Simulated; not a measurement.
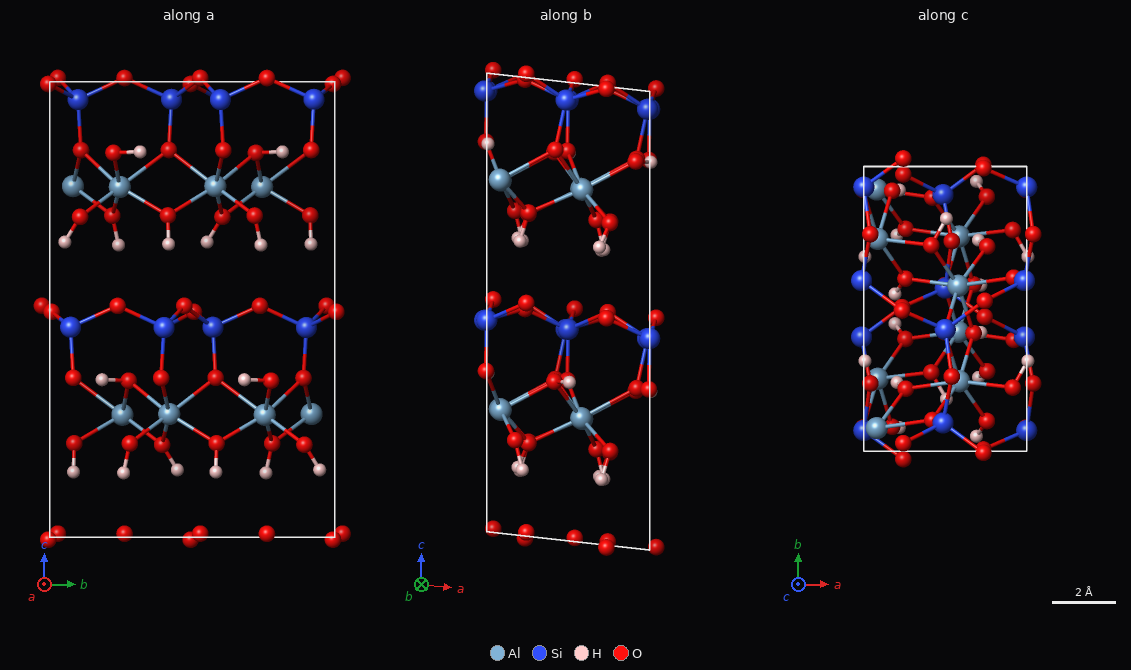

Ball-and-stick model, viewed along the a axis, along the b axis and along the c axis. Atoms at the boundary of the conventional unit cell (the box) are drawn once for each face, edge or corner they touch.

Sticks mark Al–O up to 2.43 Å, H–O up to 1.27 Å, O–Si up to 2.05 Å (cut-off distances).

The composition is Al₂Si₂H₄O₉.

What does the coordination shell of Al look like?

Six O in a distorted octahedral arrangement at about 1.9 to 2.0 Å.

Describe the environment of the H atoms.

One O at about 1.0 Å.

What extended units do the bonds make?

The contacts within bonding distance build Al2Si2H4O9 layers parallel to (001).

The initial geometry was a structure listed in the Materials Project. Earlier steps of the study may have refined or changed the cell and positions. It went into a calculation with the program.

Run time: the run behind this (34 atoms in its input) took 2.5 min of wall time on one thread of Arm Neoverse V1. The host was shared, so the time is rough. The program was a development build.
